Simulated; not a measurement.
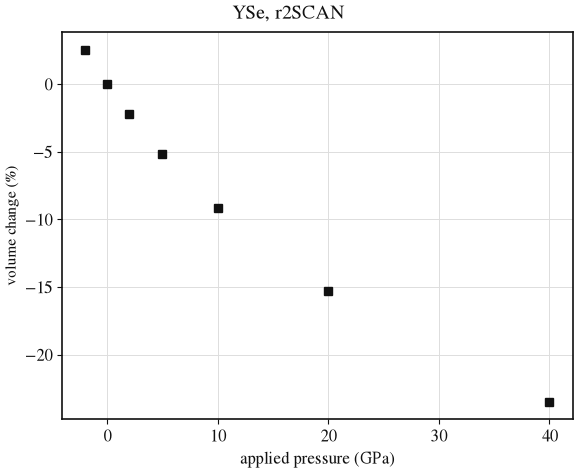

Plotted: volume change against applied pressure for YSe, space group Fm-3m (No. 225).

Structure:
```cif
data_structure
_symmetry_space_group_name_H-M 'P 1'
_symmetry_Int_Tables_number 1
_cell_length_a 4.0722
_cell_length_b 4.0722
_cell_length_c 4.0722
_cell_angle_alpha 60.000
_cell_angle_beta 60.000
_cell_angle_gamma 60.000
_cell_volume 47.75
loop_
_atom_site_label
_atom_site_type_symbol
_atom_site_fract_x
_atom_site_fract_y
_atom_site_fract_z
_atom_site_occupancy
Y1 Y 0.00000 0.00000 0.00000 1
Se1 Se 0.50000 0.50000 0.50000 1
```

Computed with an electronic-structure code: volume, enthalpy and cell of a crystal along a series of hydrostatic pressures at zero temperature, keeping its symmetry; changes are against the given cell; the k mesh follows the cell and the gap; plane waves with PAW datasets, Γ-centred k mesh; energies extrapolated to zero smearing. Level: r2SCAN, no spin polarisation.

wave cutoff 500 eV; occupations Gaussian; k mesh at zero pressure 12×12×12; smearing width at zero pressure 0.1 eV.

From this curve and the settings, what does the calculation give for the change of a and enthalpy change at the same points?

The change of a falls from 0.84 % at applied pressure −2 GPa to −8.53 % at 40 GPa. The enthalpy change rises from −0.30 eV/atom at applied pressure −2 GPa to 5.12 eV/atom at 40 GPa.

```
applied pressure (GPa)  change of a (%)  enthalpy change (eV/atom)
                    -2             0.84                      -0.30
                     0             0.00                       0.00
                     2            -0.75                       0.29
                     5            -1.75                       0.72
                    10            -3.17                       1.42
                    20            -5.37                       2.73
                    40            -8.53                       5.12
```

Note: no spin polarisation, a magnetic state may lie lower; odd electron count without spin.

Timing: 7 timed runs behind this (inputs of 2 atoms) took 23 to 43 s of wall time each (median 37 s), on one thread of Arm Neoverse V1 or virtual AMD Turin (Zen 5). For example: r2SCAN cell relaxation, 39 s. Launch command: `dft run input.yaml --threads 1 --pin off --max-ram 2560MiB --backend cpu --events-out ev --progress --plain --runs-dir out`. The hosts were shared, so the times are rough. The program was a development build.
